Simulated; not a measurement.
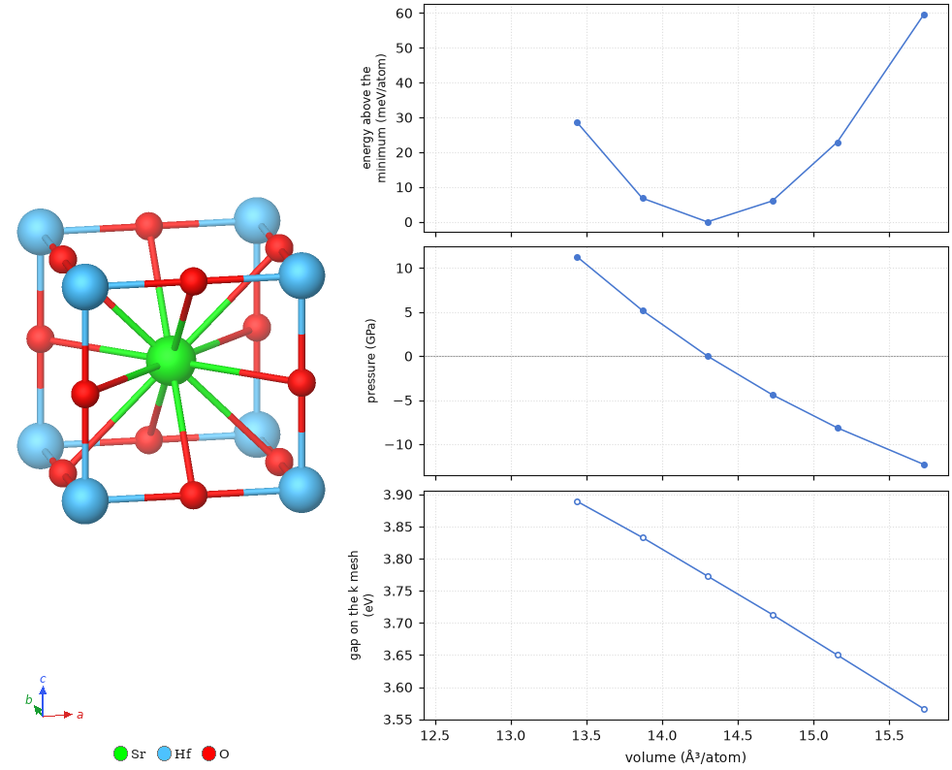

The picture above shows the energy above the minimum, pressure and gap on the k mesh against volume for SrHfO₃, space group Pm-3m (No. 221). The conventional cell is drawn beside the plot.

Cell as given: a = 4.150 Å, b = 4.150 Å, c = 4.150 Å, α = 90.00°, β = 90.00°, γ = 90.00°; 5 atoms.

Method: third-order Birch-Murnaghan fit to density functional energies at scaled volumes of the given relaxed cell, shape and atoms relaxed at each volume (as far as symmetry leaves them free); energies count from the fitted minimum; plane waves with PAW datasets, Γ-centred k mesh. Level: PBE, no spin polarisation.

- wave cutoff: 420 eV
- k mesh: 6×6×6
- occupations: Gaussian
- smearing width: 0.02 eV

The points at volume 12.582 Å³/atom and 13.011 Å³/atom are left out of the plot. What values does the calculation give there?

```tsv
volume (Å³/atom)	energy above the minimum (meV/atom)	pressure (GPa)	gap on the k mesh (eV)
12.582	127.9	26.75	3.957
13.011	67.8	18.37	3.944
```

Wall-clock times with 5 atoms in the input, where recorded: PBE single point (7 runs), 3.2 to 4.9 s each; PBE cell relaxation, 32 s. They ran on one thread of Intel Xeon Platinum 8259CL (Skylake/Cascade Lake). This isn't a like-for-like benchmark. The hosts were shared, so the times are rough. The program was a development build.
